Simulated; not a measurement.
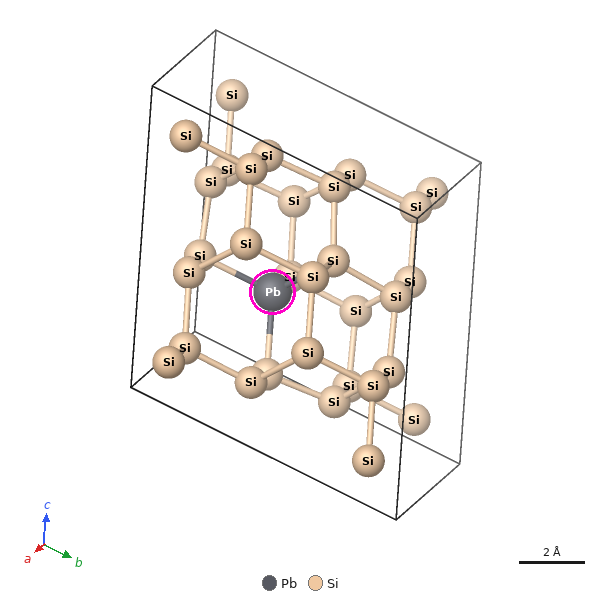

Structure drawing (ball-and-stick), viewed slightly off an axis. Atoms at the boundary of the supercell (the box) are drawn once for each face, edge or corner they touch. The host is Si, in a cell of 32 sites, and the cell is neutral. A ring marks the defect's site.

Q: Describe the defect.

A: Lead on a silicon site (a substitutional impurity). It is bonded to four Si in a tetrahedral arrangement at about 2.6 Å.

The atoms were relaxed in the host's cell with DFT PBE, scalar-relativistic, plane waves, PAW.

The PBE relaxation behind this (32 atoms in its input) took 6.5 s on 8 threads of Intel Xeon 6975P-C (Granite Rapids), with a peak memory of 1.1 GiB. The machine was shared, so the time is rough. The program was a development build.
